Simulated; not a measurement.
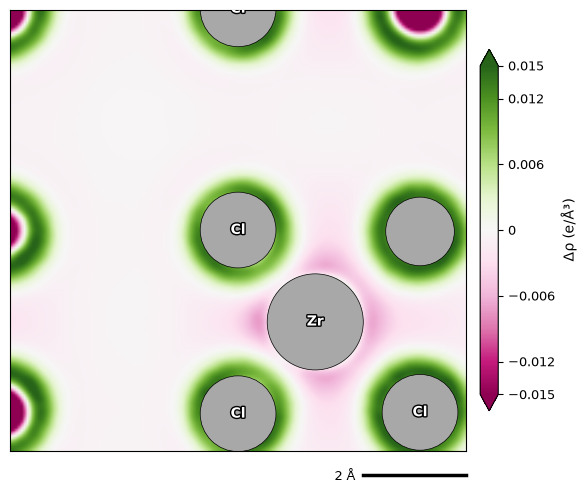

ZrCl4. Difference of the valence pseudo-densities of two functionals at the same geometry, on the (101̄) plane of the calculation cell: one of LDA and PBE less the other.

Space group P2/c; a structure taken from a database or generated by program, which may or may not match a known phase.

Both computed with an electronic-structure code (plane waves, PAW), on the same k-point mesh. Grey discs cover the atomic cores.

Which was subtracted from which, and what does the map show?

Answer. It is PBE less LDA. Against LDA, PBE gives less density around Zr (−0.005 e/Å³ on average at 1.2 Å from the nucleus) and more density around Cl (+0.012 e/Å³ on average at 0.9 Å from the nucleus).

Of two timed runs behind this (inputs of 10 atoms), the shorter needed 2.8 min of wall time and the longer 8 min, on one thread of AMD EPYC (Zen 3). The hosts were shared with other jobs. The program was a development build.
